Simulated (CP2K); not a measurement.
## Run report: AlAs, single-point calculation

The run: single-point calculation of AlAs (P6₃mc, 4 atoms in the cell). Method and program: with the settings of its input (CP2K 2026.2).

The structure derives from a Materials Project entry. Some settings of this run were made unusual or wrong on purpose. The geometry comes from this level: r2SCAN.

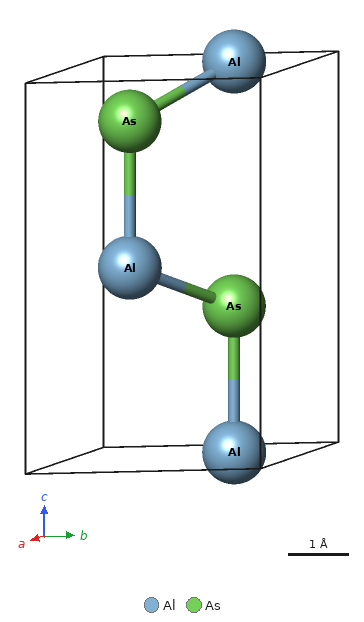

The structure as given in the input (ball-and-stick view of the cell of the calculation, seen slightly off an axis). Near neighbours in the crystal (not all of them lie inside the picture): Al has 4 As at 2.46 to 2.47 Å; As has 4 Al at 2.46 to 2.47 Å.

### Input file
```
&GLOBAL
 PROJECT run
 RUN_TYPE ENERGY_FORCE
 PRINT_LEVEL LOW
&END GLOBAL
&FORCE_EVAL
 METHOD QS
 STRESS_TENSOR ANALYTICAL
 &DFT
  BASIS_SET_FILE_NAME BASIS_MOLOPT
  POTENTIAL_FILE_NAME GTH_POTENTIALS
  &QS
   EXTRAPOLATION USE_GUESS
  &END QS
  &MGRID
   CUTOFF 350
   REL_CUTOFF 50
  &END MGRID
  &XC
   &XC_FUNCTIONAL PBE
   &END XC_FUNCTIONAL
  &END XC
  &KPOINTS
   SCHEME MONKHORST-PACK 1 1 1
   SYMMETRY F
   FULL_GRID F
  &END KPOINTS
  &SCF
   ADDED_MOS 10
   EPS_SCF 1e-6
   MAX_SCF 80
   &DIAGONALIZATION
   &END DIAGONALIZATION
   &MIXING
    METHOD BROYDEN_MIXING
    ALPHA 0.3
   &END MIXING
   &SMEAR
    METHOD FERMI_DIRAC
    ELECTRONIC_TEMPERATURE [K] 232
   &END SMEAR
   &PRINT
    &ITERATION_INFO
    &END ITERATION_INFO
   &END PRINT
  &END SCF
  &PRINT
   &BAND_STRUCTURE
    FILE_NAME bands.bs
    ADDED_MOS 6
    &KPOINT_SET
     UNITS B_VECTOR
     SPECIAL_POINT 0.00000000 0.00000000 0.00000000
     NPOINTS 0
    &END KPOINT_SET
    &KPOINT_SET
     UNITS B_VECTOR
     SPECIAL_POINT 0.50000000 0.00000000 0.00000000
     NPOINTS 0
    &END KPOINT_SET
    &KPOINT_SET
     UNITS B_VECTOR
     SPECIAL_POINT 0.33333333 0.33333333 0.00000000
     NPOINTS 0
    &END KPOINT_SET
    &KPOINT_SET
     UNITS B_VECTOR
     SPECIAL_POINT 0.00000000 0.00000000 0.50000000
     NPOINTS 0
    &END KPOINT_SET
    &KPOINT_SET
     UNITS B_VECTOR
     SPECIAL_POINT 0.50000000 0.00000000 0.50000000
     NPOINTS 0
    &END KPOINT_SET
    &KPOINT_SET
     UNITS B_VECTOR
     SPECIAL_POINT 0.33333333 0.33333333 0.50000000
     NPOINTS 0
    &END KPOINT_SET
    &KPOINT_SET
     UNITS B_VECTOR
     SPECIAL_POINT 0.00000000 -0.50000000 0.37239600
     NPOINTS 0
    &END KPOINT_SET
   &END BAND_STRUCTURE
  &END PRINT
 &END DFT
 &SUBSYS
  &CELL
   A 4.00630288 0.00000000 0.00000000
   B -2.00315144 3.46956007 0.00000000
   C 0.00000000 0.00000000 6.58642995
  &END CELL
  &COORD
   SCALED
   Al 0.33333333 0.66666667 0.00081993
   Al 0.66666667 0.33333333 0.50081993
   As 0.33333333 0.66666667 0.37518007
   As 0.66666667 0.33333333 0.87518007
  &END COORD
  &KIND Al
   BASIS_SET SZV-MOLOPT-SR-GTH
   POTENTIAL GTH-PBE
  &END KIND
  &KIND As
   BASIS_SET SZV-MOLOPT-SR-GTH
   POTENTIAL GTH-PBE
  &END KIND
 &END SUBSYS
 &PRINT
  &STRESS_TENSOR
  &END STRESS_TENSOR
  &FORCES
  &END FORCES
 &END PRINT
&END FORCE_EVAL
```

Hardware: 2 threads of Arm Neoverse V2, 24 GiB of memory available, shared host.

Command:
```bash
cp2k.psmp -i run.inp
```

### Log
```
2653u3

 CP2K| version string:                                       CP2K version 2026.2
 CP2K|            -lib tblite libvori libbqb
 CP2K| Input file name                                                   run.inp

 GLOBAL| Force Environment number                                              1
 GLOBAL| Cholesky decomposition library                                ScaLAPACK
 GLOBAL| Direct generalized diagonalization requested                          F
 GLOBAL| Matrix multiplication library                                 ScaLAPACK

 GENERATE|  Preliminary Number of Bonds generated:                             0
 GENERATE|  Achieved consistency in connectivity generation.

 *******************************************************************************
 *******************************************************************************
 **                                                                           **
 **     #####                         ##              ##                      **
 **    ##   ##            ##          ##              ##                      **
 **   ##     ##                       ##            ######                    **
 **   ##     ##  ##   ##  ##   #####  ##  ##   ####   ##    #####    #####    **
 **   ##     ##  ##   ##  ##  ##      ## ##   ##      ##   ##   ##  ##   ##   **
 **   ##  ## ##  ##   ##  ##  ##      ####     ###    ##   ######   ######    **
 **    ##  ###   ##   ##  ##  ##      ## ##      ##   ##   ##       ##        **
 **     #######   #####   ##   #####  ##  ##  ####    ##    #####   ##        **
 **           ##                                                    ##        **
 **                                                                           **
 **                                                ... make the atoms dance   **
 **                                                                           **
 **                      J. Chem. Phys. 152, 194103 (2020)                    **
 **                                                                           **
 *******************************************************************************

 *** available. The full set of unoccupied MOs will be used. Use           ***
 *** 'ADDED_MOS -1' to always use all available MOs and to get rid of this ***
 *** warning.                                                              ***

 TOTAL NUMBERS AND MAXIMUM NUMBERS

  Total number of            - Atomic kinds:                                   2
                             - Atoms:                                          4
                             - Shell sets:                                     4
                             - Shells:                                         8
                             - Primitive Cartesian functions:                 16
                             - Cartesian basis functions:                     16
                             - Spherical basis functions:                     16

  Maximum angular momentum of- Orbital basis functions:                        1
                             - Local part of the GTH pseudopotential:          0
                             - Non-local part of the GTH pseudopotential:      4

 SCF PARAMETERS         Density guess:                                    ATOMIC
                        --------------------------------------------------------
                        max_scf:                                              80
                        max_scf_history:                                       0
                        max_diis:                                              4
                        --------------------------------------------------------
                        eps_scf:                                        1.00E-06
                        eps_scf_history:                                0.00E+00
                        eps_diis:                                       1.00E-01
                        eps_eigval:                                     1.00E-05
                        --------------------------------------------------------
                        level_shift [a.u.]:                             0.000000
                        added MOs                                         8    0
                        --------------------------------------------------------
                        Mixing method:                            BROYDEN_MIXING
                                                charge density mixing in g-space
                        --------------------------------------------------------
                        Smear method:                                FERMI_DIRAC
                        Electronic temperature [K]:                        232.0
                        Electronic temperature [a.u.]:                  7.35E-04
                        Accuracy threshold:                             1.00E-10
                        --------------------------------------------------------
                        No outer SCF

 Extrapolation method: initial_guess

 Number of electrons:                                                         16
 Number of occupied orbitals:                                                  8
 Number of molecular orbitals:                                                16

 Number of orbital functions:                                                 16
 Number of independent orbital functions:                                     16

 SCF WAVEFUNCTION OPTIMIZATION

  ------------------------------------------------------------------------------
     1 NoMix/Diag. 0.30E+00    0.1     1.96416377       -16.6975355661 -1.67E+01
     2 Broy./Diag. 0.30E+00    0.1     0.13327880       -15.7014673274  9.96E-01
     3 Broy./Diag. 0.30E+00    0.1     0.21201192       -15.9767639824 -2.75E-01
     4 Broy./Diag. 0.30E+00    0.1     0.06849825       -16.1162313851 -1.39E-01
     5 Broy./Diag. 0.30E+00    0.1     0.04460920       -16.0532347809  6.30E-02
     6 Broy./Diag. 0.30E+00    0.1     0.00184231       -16.0956697968 -4.24E-02
     7 Broy./Diag. 0.30E+00    0.1     0.00384611       -16.0971306883 -1.46E-03
     8 Broy./Diag. 0.30E+00    0.1     0.00017813       -16.0955686153  1.56E-03
     9 Broy./Diag. 0.30E+00    0.1     0.00013717       -16.0965603526 -9.92E-04
    10 Broy./Diag. 0.30E+00    0.1     0.00000327       -16.0966404181 -8.01E-05
    11 Broy./Diag. 0.30E+00    0.1     0.00000294       -16.0967023010 -6.19E-05
    12 Broy./Diag. 0.30E+00    0.1     0.00000220       -16.0967030981 -7.97E-07
    13 Broy./Diag. 0.30E+00    0.1     0.00000042       -16.0967030981  1.91E-11

  *** SCF run converged in    13 steps ***

  Electronic density on regular grids:        -15.9999999975        0.0000000025
  Core density on regular grids:               15.9999999962       -0.0000000038
  Total charge density on r-space grids:       -0.0000000013
  Total charge density g-space grids:          -0.0000000013

  Overlap energy of the core charge distribution:               0.00000000036490
  Self energy of the core charge distribution:                -38.40829087998187
  Core Hamiltonian energy:                                      9.87318529025468
  Hartree energy:                                              17.45153456423148
  Exchange-correlation energy:                                 -5.01313207293794
  Electronic entropic energy:                                  -0.00000000000000
  Fermi energy:                                                 0.23839529666539

  Total energy:                                               -16.09670309806876
  Total energy (extrapolated to T->0):                        -16.09670309806876

 KPOINTS| Band Structure Calculation
 KPOINTS| Number of k-point sets                                               7
 KPOINTS| Number of added MOs/bands                                            6
 KPOINTS| Number of k-points in set    1                                       1
 KPOINTS| In units of b-vector [2pi/Bohr]
 KPOINTS| Special point     1 not specifi     0.000000     0.000000     0.000000
 KPOINTS| Time for k-point line                                            0.001
 KPOINTS| Number of k-points in set    2                                       1
 KPOINTS| In units of b-vector [2pi/Bohr]
 KPOINTS| Special point     1 not specifi     0.500000     0.000000     0.000000
 KPOINTS| Time for k-point line                                            0.001
 KPOINTS| Number of k-points in set    3                                       1
 KPOINTS| In units of b-vector [2pi/Bohr]
 KPOINTS| Special point     1 not specifi     0.333333     0.333333     0.000000
 KPOINTS| Time for k-point line                                            0.001
 KPOINTS| Number of k-points in set    4                                       1
 KPOINTS| In units of b-vector [2pi/Bohr]
 KPOINTS| Special point     1 not specifi     0.000000     0.000000     0.500000
 KPOINTS| Time for k-point line                                            0.001
 KPOINTS| Number of k-points in set    5                                       1
 KPOINTS| In units of b-vector [2pi/Bohr]
 KPOINTS| Special point     1 not specifi     0.500000     0.000000     0.500000
 KPOINTS| Time for k-point line                                            0.001
 KPOINTS| Number of k-points in set    6                                       1
 KPOINTS| In units of b-vector [2pi/Bohr]
 KPOINTS| Special point     1 not specifi     0.333333     0.333333     0.500000
 KPOINTS| Time for k-point line                                            0.001
 KPOINTS| Number of k-points in set    7                                       1
 KPOINTS| In units of b-vector [2pi/Bohr]
 KPOINTS| Special point     1 not specifi     0.000000    -0.500000     0.372396
 KPOINTS| Time for k-point line                                            0.001

 ENERGY| Total FORCE_EVAL ( QS ) energy [hartree]            -16.096704102187630

 FORCES| Atomic forces [hartree/bohr]
 FORCES|   Atom     x               y               z               |f|
 FORCES|      1  1.33177293E-08 -2.90536621E-06  1.21699847E-02   1.21699850E-02
 FORCES|      2 -1.33177137E-08  2.92319938E-06  1.21699711E-02   1.21699714E-02
 FORCES|      3  1.19349942E-08  2.69286421E-06 -1.21699785E-02   1.21699788E-02
 FORCES|      4 -1.19359914E-08 -2.71069877E-06 -1.21699489E-02   1.21699492E-02
 FORCES| Sum    -9.81660938E-13 -1.38301907E-12  2.83531370E-08
 FORCES| Total atomic force                                       2.83531371E-08

 STRESS| Analytical stress tensor [bar]
 STRESS|                        x                   y                   z
 STRESS|      x        3.58907554103E+05   6.39755009151E-02  -1.12477107709E-06
 STRESS|      y        6.39755009151E-02   3.58900848491E+05   2.34106260712E-02
 STRESS|      z       -1.12477107709E-06   2.34106260712E-02   5.46960356666E+04
 STRESS| 1/3 Trace                                             2.57501479420E+05
 STRESS| Determinant                                           7.04551809103E+15

 STRESS| Eigenvectors and eigenvalues of the analytical stress tensor [bar]
 STRESS|                        1                   2                   3
 STRESS| Eigenvalues   5.46960356666E+04   3.58900847881E+05   3.58907554713E+05
 STRESS|      x           0.000000000004     -0.009539289147      0.999954499946
 STRESS|      y          -0.000000076957      0.999954499946      0.009539289147
 STRESS|      z           1.000000000000      0.000000076953      0.000000000730
```

### What the run reported

- outcome: converged
- space group (tolerance 0.01 Å): P6₃mc (186)
- electrons treated: 16
- free energy: −438.0136 eV
- band gap: 1.97 eV
- pressure: 25.75 GPa
- largest force (length of the vector): 0.626 eV/Å
- wall time: 2.4 s (CPU time 4.4 s)
- peak memory: 0.23 GiB

### What went wrong

Some settings of this run were drawn to be unusual or wrong. It converged; results that depend on the unusual settings are not reference values.
